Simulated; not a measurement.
**Run report: Ni, geometry relaxation (part 2 of 2)**

Ni (slab, 4 atoms in the cell); DFT PBEsol, scalar-relativistic, plane waves, PAW, spin-polarised; cutoff 420 eV, 12×12×1 k-mesh, Gaussian smearing of 0.1 eV, collinear spins. The structure derives from an entry of the Crystallography Open Database. The input holds or restrains some coordinates. It belongs to a series of runs on one base structure; here: clean slab, lower half held.

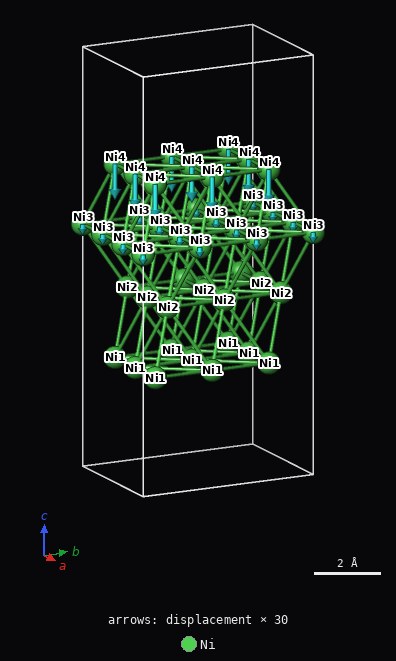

The starting structure with the displacements as teal arrows, magnified 30 times (ball-and-stick view of the 3 × 3 repeat of the cell, with the vacuum cut short, seen slightly off an axis). The energy falls by 2.6 meV per cell of the calculation in 2 geometry steps. The largest force component left free by the constraints goes from 0.16 to 0.0032 eV/Å. Ni4 moves most: 0.038 Å. The cell stays as it was. Among the contacts that change: Ni3–Ni4 2.449 → 2.427 Å, Ni2–Ni3 2.449 → 2.440 Å. (Atoms are counted from 1 in the order of the input.)

```
WARN: The output density's exchange-correlation potential varies sharply where the density is thin. Do not read a vacuum level from v_tot or v_xc, or from such a field of the output density. On a cell that repeats whose density bears no net charge and no dipole along the vacuum's axis use v_es (v_loc + v_h of the components); under efield.dipole_correction with no amplitude use v_es + v_field, which holds any external_charges[].barrier, or the levels of the report's work_function block, which leave it out; under a non-zero efield.amplitude the vacuum is tilted and has no level; on a cell that repeats and bears such a dipole with no correction it is tilted too, and efield.dipole_correction with no amplitude gives each side of its ramp a level where efield: is served; in a cell that repeats whose density bears a net charge (total_charge, or a fill off its count) it is curved and has none; of a slab under crystal.periodic whose density bears no net charge use v_es, which has a level on each side, short of where the two are joined; of another it falls or rises all the way out and has none; of a slab beside external_charges read slab_vacuum_level instead, which it has where they leave it neutral. The grid or the basis barely resolves most such structure, and the values can differ between equally converged runs; as a rule a tighter scf.convergence.dr2_threshold does not remove it. Where the density itself ripples (under the LDA too) a higher basis.ecutwfc lessens it. The files hold the spikes' plane waves up to the density's cutoff. Files: v_tot_of_output_density and the like, and their columns of v_z.tsv (output.write_potential); v_xc_of_output_density and the like, and their columns of v_comp_z.tsv (output.write_potential_components). Measured: with its Gaussian average of σ = 0.25 Å subtracted twice, the exchange-correlation potential is over 0.1 eV at 66 of the grid points where the equally averaged density (valence and model cores) is under 1e-3 e/Å³, and 0.752 eV at the most among them, at an averaged density of 4.0e-9 e/Å³. The input density's (outcome.potential() and, of a run that writes arrays, v_tot and v_xc) is over 0.1 eV, so measured, at 2 points of its own thin density, 0.140 eV at the most. See output.write_potential in the manual, Limitations
SCF converged after 12 iterations
Magnetization: 2.6399 μB (37.3200 up, 34.6800 down)
Absolute magnetization: 3.0239 μB (∫|ρ↑−ρ↓|, with the PAW one-centre terms)
Spin contamination: 0.0344 ħ² per cell (⟨S²⟩ above its minimum at these occupations)
Per-site moments (μB) at R_I (Å): [(0.6676545419105083, 1.0101371520942406), (0.7284693581974288, 1.006342746963465), (0.7293411999650216, 1.0012825937971024), (0.6754164672649587, 1.0012825937971024)]
Free energy (F): -23218.395214 eV
Harris-Foulkes:  -23218.395214 eV  (|F-HF|=1.53e-8)
Internal energy: -23218.355353 eV  (E = F + TS)
E sigma→0 (E₀):  -23218.375284 eV
Entropy (-TS):   -0.039861 eV (-9.965 meV/atom)
Fermi energy:    3.275204 eV
Dipole field:    D = 0.000379 V/Å  (p = 0.000250 e·Å, saw-weighted, corrected)
Work function:   Φ+ = 5.2414 eV   Φ− = 5.2501 eV
Levels:          The Fermi level and band energies are counted from a zero that moves with the ramp; work functions are not
--- Per-component energies (eV) ---
  E_band       = -2201.284249
  E_kinetic    = 1130.108493
  E_local      = -165427.428160  (includes V_loc(G=0)·N_el)
  E_nonlocal   = 2548.249611
  E_hartree    = 81039.078152
  E_xc         = -336.383085
  E_vxc        = -435.248367  (∫ρ·V_xc dr)
  E_paw        = -6380.614567  (= ΣΔE_a)
  E_vpaw       = -2095.143155  (= ΣTr[D̂ρ^β])
  E_aug_tail   = 0.002001  (compensation charges beyond the density's cutoff)
  E_efield     = 0.000000  (sawtooth field / dipole correction)
  E_vefield    = 0.000334  (∫n·V_field dr)
  E_ewald      = 64207.843045
  E_core_change = 0.789155  (= ΣΔE_core)
  E_smearing   = -0.039861  (= −TS)
  E_closure    = 0.000000  (closes the sum)
  Σ components = -23218.395214   (vs F -23218.395214, Δ=0.00e0)
--- Forces (eV/Å), atoms counted from 1 ---
  atom   1  Ni     0.00000000     0.00000000     0.15858898
  atom   2  Ni    -0.00000000    -0.00000000    -0.16035097
  atom   3  Ni    -0.00000000     0.00000000    -0.00136127
  atom   4  Ni     0.00000000    -0.00000000     0.00315002
  max |Σ_I F_I| component: 2.68e-5 eV/Å
--- Band table (eV; the first three rows and the last of 38) ---
  k-point 0 ↑: bands = ["-100.2614", "-100.2346", "-99.8811", "-99.8566", "-60.8791", "-60.7431", "-60.6629", "-60.6629", "-60.6407", "-60.6407", "-60.3644", "-60.3644", "-60.3442", "-60.3442", "-60.2794", "-60.2467", "-5.7632", "-4.3223", "-2.6139", "-1.9494", "0.5287", "0.6334", "0.7151", "0.7151", "0.7296", "0.7296", "0.9789", "1.0548", "1.0548", "1.1094", "1.1094", "1.8997", "1.8997", "2.0742", "2.0742", "2.5065", "2.5065", "2.5359", "2.6639", "2.6639", "3.4301", "8.2876", "8.2977", "9.3058", "9.9679"]
  k-point 1 ↑: bands = ["-100.2592", "-100.2330", "-99.8793", "-99.8547", "-60.8755", "-60.7447", "-60.6748", "-60.6667", "-60.6542", "-60.6436", "-60.3776", "-60.3676", "-60.3575", "-60.3475", "-60.2780", "-60.2452", "-5.5178", "-4.0900", "-2.3993", "-1.7709", "0.4088", "0.4557", "0.6293", "0.7966", "0.8187", "0.8297", "0.8905", "0.9805", "1.1190", "1.1469", "1.2061", "1.8269", "1.8424", "1.9322", "2.0919", "2.1309", "2.2795", "2.5023", "2.6670", "3.2777", "4.2481", "8.4971", "8.5335", "9.5399", "10.1586"]
  k-point 2 ↑: bands = ["-100.2532", "-100.2286", "-99.8742", "-99.8496", "-60.8655", "-60.7535", "-60.7036", "-60.6898", "-60.6769", "-60.6515", "-60.4134", "-60.3934", "-60.3765", "-60.3564", "-60.2742", "-60.2414", "-4.8086", "-3.4358", "-1.8297", "-1.3072", "0.0495", "0.2332", "0.3852", "0.7571", "0.8137", "0.8495", "0.9607", "1.1074", "1.1291", "1.3714", "1.4736", "1.5320", "1.6266", "1.8096", "1.9159", "2.1071", "2.4913", "2.6434", "2.6740", "4.1759", "5.5821", "9.1152", "9.2407", "10.2414", "10.7338"]
  k-point 18 ↓: bands = ["-99.3115", "-99.2974", "-99.0140", "-98.9986", "-59.9419", "-59.9410", "-59.9377", "-59.8947", "-59.8610", "-59.8486", "-59.6847", "-59.6783", "-59.6729", "-59.6673", "-59.4527", "-59.4294", "-0.1202", "-0.0587", "-0.0348", "-0.0228", "0.0411", "0.3203", "0.5140", "1.0304", "1.0432", "1.5547", "1.5662", "1.6264", "1.6437", "2.3489", "2.5820", "2.6009", "3.1827", "3.3317", "3.3318", "3.3456", "8.4976", "8.7486", "8.7614", "9.5597", "9.5699", "10.6872", "11.4914", "11.5203", "12.9494"]
--- Relaxed structure (3 steps of the walk, 3 accepted, 0 SCFs on fresh bases) ---
  F+E_penalty+E_count = -23218.39521448 eV   max|allowed force component| = 3.150e-3 eV/Å
  atoms:
    - { symbol: Ni, position: [0.6666666666666667, 0.33333333333333337, 0.3695916841] }
    - { symbol: Ni, position: [0.3333333333333333, 0.6666666666666667, 0.4565305614] }
    - { symbol: Ni, position: [-2.3719981302941574e-17, -1.8503717076008866e-17, 0.5429791197852161] }
    - { symbol: Ni, position: [0.6666666666666667, 0.33333333333333337, 0.6287723384996174] }
--- Löwdin populations: 4 sites ---
  site symbol       q [e]    m [muB]
     0     Ni     17.8037     0.6587
     1     Ni     17.7633     0.7208
     2     Ni     17.7631     0.7219
     3     Ni     17.8032     0.6661
  spilling = 0.012037 (of n_electrons = 72.000000)
```

File populations.tsv
```
# site	symbol	l	j	q_up	q_dn
# orbitals = lowdin
# n_electrons = 72.000000
# spilling = 0.012037
0	Ni	0_3S	-	0.998340	0.998403
0	Ni	0_4S	-	0.474983	0.493485
0	Ni	1_3P	-	2.998874	2.998848
0	Ni	2_3D	-	4.759024	4.081783
1	Ni	0_3S	-	0.997772	0.997852
1	Ni	0_4S	-	0.469845	0.480498
1	Ni	1_3P	-	2.999021	2.998981
1	Ni	2_3D	-	4.775429	4.043899
2	Ni	0_3S	-	0.997734	0.997814
2	Ni	0_4S	-	0.470128	0.480107
2	Ni	1_3P	-	2.999016	2.998974
2	Ni	2_3D	-	4.775621	4.043701
3	Ni	0_3S	-	0.998308	0.998372
3	Ni	0_4S	-	0.475082	0.493028
3	Ni	1_3P	-	2.998854	2.998819
3	Ni	2_3D	-	4.762415	4.078295
```

Trajectory as extended XYZ (Å, eV, eV/Å), 3 frames, from step=1 to step=3
```
4
Lattice="2.4488 0.0000 0.0000 -1.2244 2.1207 0.0000 0.0000 0.0000 22.9984" Properties=species:S:1:pos:R:3:forces:R:3 step=1 energy=-23218.39261
Ni    1.2244    0.7069    8.5000    0.0000   0.0000   0.1648
Ni    0.0000    1.4138   10.4995    0.0000   0.0000  -0.0890
Ni    0.0000    0.0000   12.4989    0.0000   0.0000   0.0887
Ni    1.2244    0.7069   14.4984    0.0000   0.0000  -0.1647
4
Lattice="2.4488 0.0000 0.0000 -1.2244 2.1207 0.0000 0.0000 0.0000 22.9984" Properties=species:S:1:pos:R:3:forces:R:3 step=2 energy=-23218.39430
Ni    1.2244    0.7069    8.5000    0.0000   0.0000   0.1623
Ni    0.0000    1.4138   10.4995    0.0000   0.0000  -0.1179
Ni    0.0000    0.0000   12.4941    0.0000   0.0000   0.0556
Ni    1.2244    0.7069   14.4831    0.0000   0.0000  -0.0998
4
Lattice="2.4488 0.0000 0.0000 -1.2244 2.1207 0.0000 0.0000 0.0000 22.9984" Properties=species:S:1:pos:R:3:forces:R:3 step=3 energy=-23218.39521
Ni    1.2244    0.7069    8.5000    0.0000   0.0000   0.1586
Ni    0.0000    1.4138   10.4995    0.0000   0.0000  -0.1604
Ni    0.0000    0.0000   12.4876    0.0000   0.0000  -0.0014
Ni    1.2244    0.7069   14.4607    0.0000   0.0000   0.0032
```

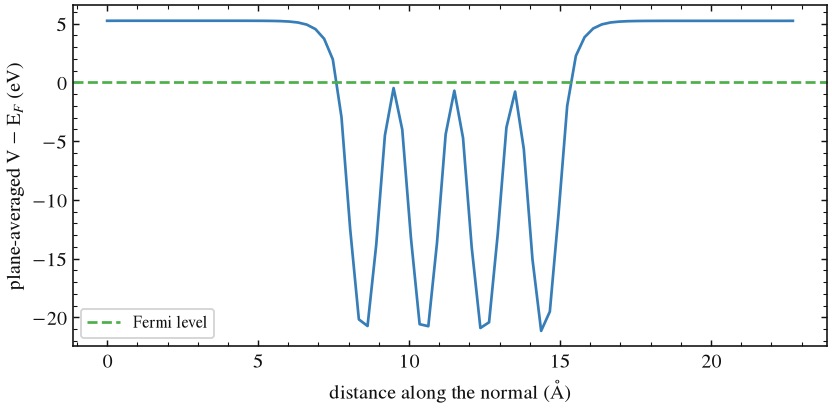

Plane average of the electrostatic potential energy of an electron across the cell, from the Fermi level. The vacuum level lies 5.24 eV above the Fermi level.

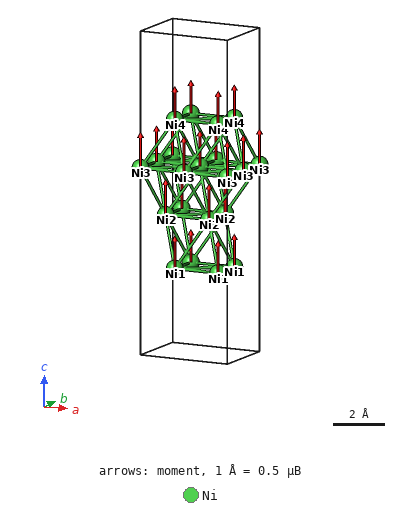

Magnetic moments of the sites as red arrows (ball-and-stick view of the 2 × 2 repeat of the cell, with the vacuum cut short, seen slightly off an axis; atoms are numbered from 1 in the order of the input); small moments hardly show. The run is collinear, so the axis drawn is arbitrary. Site moments: Ni2, Ni3 (0.73 μB); Ni4 (0.68 μB); Ni1 (0.67 μB). They are counted near the atoms and needn't add up to the moment of the cell.

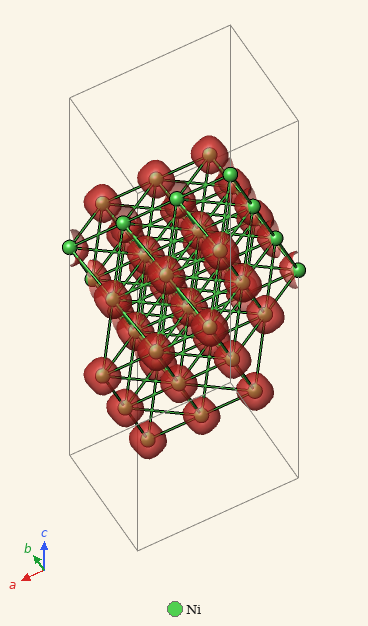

Isosurfaces of the magnetisation density (up minus down) at +0.2 (red) and −0.2 e/Å³ (blue), seen at an oblique angle. Sticks mark near contacts. The cell of the calculation (4 atoms) carries 2.6 μB net. Only one sign reaches the isovalue. The plotted fields are those of the smooth pseudo-waves, so they aren't physical inside the PAW spheres.

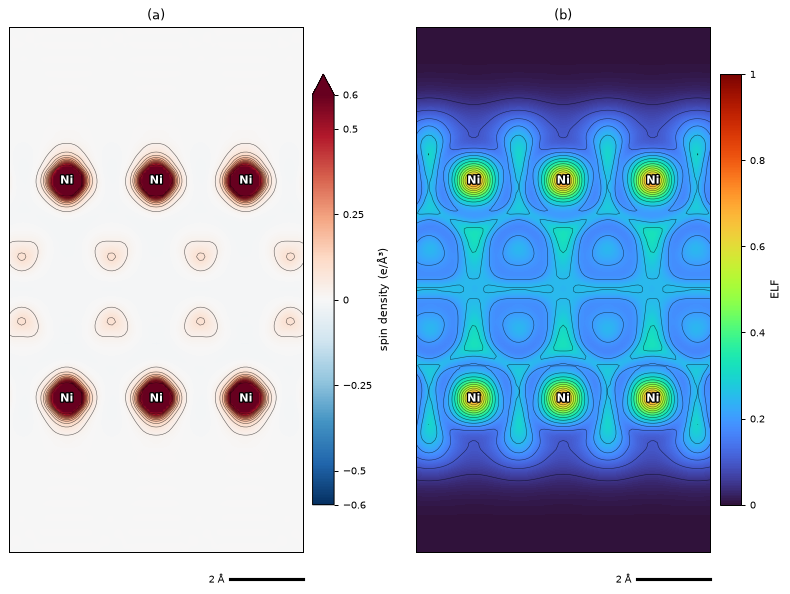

(a) spin density (up minus down); (b) electron localisation function on the (010) plane of the calculation cell, a cut from vacuum to vacuum. Ni–Ni (2.45 Å): the ELF is about 0.25 at the midpoint; no localised pair between them. The strong features right at Ni lie inside the PAW spheres (semicore, d or f shells) and say nothing about bonding. The cell of the calculation (4 atoms) carries 2.6 μB net.

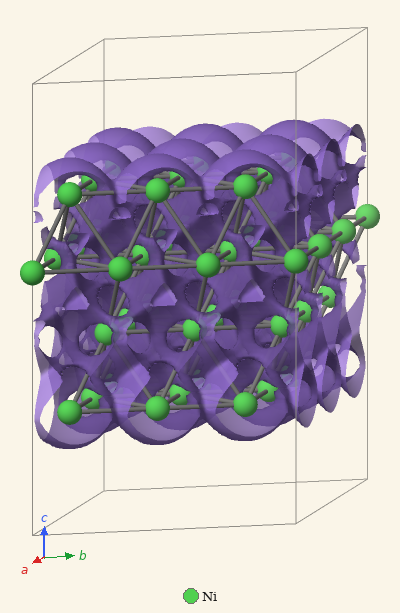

Isosurface of the valence pseudo-density at 0.3 e/Å³ (purple), seen slightly off an axis. Sticks mark near contacts. At this value the density is joined into sheets; it holds about 95 % of the electrons treated as valence (semicore included). On the grid the lowest density along these lines, outside the cores, is 0.36 e/Å³ (Ni–Ni, 2.43 Å).

The run was set up as follows.

The input
```yaml
crystal:
  lattice:
    - [2.4488173384, 0.0, 0.0]
    - [-1.2244086692, 2.1207380243, 0.0]
    - [0.0, 0.0, 22.9983529523]
  atoms:
    - { symbol: Ni, position: [0.6666666667, 0.3333333333, 0.3695916841], spin: 0.73 }
    - { symbol: Ni, position: [0.3333333333, 0.6666666667, 0.4565305614], spin: 0.73 }
    - { symbol: Ni, position: [0.0, 0.0, 0.5434694386], spin: 0.73 }
    - { symbol: Ni, position: [0.6666666667, 0.3333333333, 0.6304083159], spin: 0.73 }
basis:
  ecutwfc: 420
kpoints:
  mp_grid: { grid: [12, 12, 1] }
hamiltonian:
  xc: pbesol
scf:
  occupations: { method: gaussian, width: 0.1 }
output:
  forces: true
  eigenvalues: true
  populations: true
  write_density: true
  write_potential: true
  elf: true
  volumetric_format: npy
magnetization:
  spin_polarized: true
relax:
  adjacent_minimum: "off"
  f_tol: 0.03
  max_steps: 70
  constraints: [{ sites: [0, 1] }]
efield:
  axis: 3
  dipole_correction: true
  ramp_width: 0.04
```

Command:
```bash
dft run input.yaml --threads 2 --pin off --max-ram 5120MiB --backend cpu --events-out ev --progress --plain --runs-dir out
```

Summary

```json
{"quantity": "outcome", "value": "converged under the restraints of the input"}
{"quantity": "electrons treated", "value": "72"}
{"quantity": "free energy", "value": "−23218.3952 eV"}
{"quantity": "work function, top face", "value": "5.24 eV"}
{"quantity": "work function, bottom face", "value": "5.25 eV"}
{"quantity": "Fermi energy", "value": "3.275 eV"}
{"quantity": "gap on the k-point mesh", "value": "none (metallic)"}
{"quantity": "net moment of the cell", "value": "2.64 μB"}
{"quantity": "integrated absolute moment", "value": "3.02 μB"}
{"quantity": "final volume", "value": "119.44 Å³"}
{"quantity": "work function (upper face)", "value": "5.24 eV"}
{"quantity": "largest force (length of the vector) at the end, held atoms and coordinates included", "value": "0.160 eV/Å"}
{"quantity": "hardware", "value": "2 threads of Arm Neoverse V1, 24 GiB of memory available, shared host"}
{"quantity": "wall time", "value": "52 s (CPU time 1.7 min)"}
{"quantity": "peak memory", "value": "0.47 GiB"}
```

Warnings of the run: the exchange-correlation potential is rough where the density is thin.
